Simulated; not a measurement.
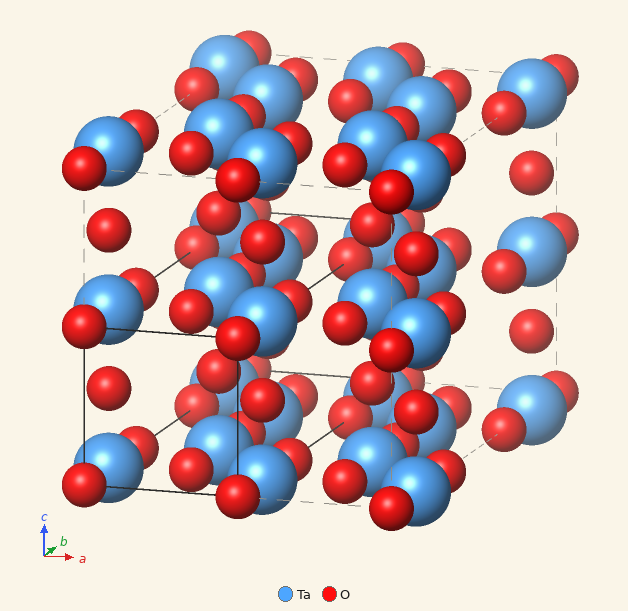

Crystal structure, spheres-only style, seen slightly off an axis. The solid frame is a single conventional unit cell within a 2×1×2 block.

Ta$_{2}$O$_{5}$, space group Cmmm (No. 65), a = 3.95 Å, b = 12.81 Å, c = 3.97 Å, α = 90.00°, β = 90.00°, γ = 90.00°.

Run with DFT r2SCAN, scalar-relativistic, plane waves, PAW and these settings: a kinetic-energy cutoff of 500 eV, k-points about 0.28 Å⁻¹ apart, Gaussian smearing of 0.02 eV, no spin polarisation.

Is it conducting or gapped at this level?

A semiconductor at this level, with a gap of 2.40 eV.

State the hydrostatic pressure.

The computed pressure is -9.6 GPa (stretched: it would shrink). The stress isn't hydrostatic: its largest component is 20.2 GPa in size.

It goes back to a structure listed in the Materials Project. Later steps of the study changed the cell or its atoms. It was run through an electronic-structure code as a DFT input.

At this level of theory the run's own cell isn't at rest (stretched, at -10 GPa), so its distances can differ from those at equilibrium, the more so the softer the solid.

Timing: the run behind this (7 atoms in its input, 2 SCF iterations) took 50 s on 2 threads of Arm Neoverse V1, with a peak memory of 0.63 GiB. Command: `dft run input.yaml --threads 2 --pin off --max-ram 5120MiB --backend cpu --events-out ev --progress --plain --runs-dir out`. The host was shared, and the program was a development build.
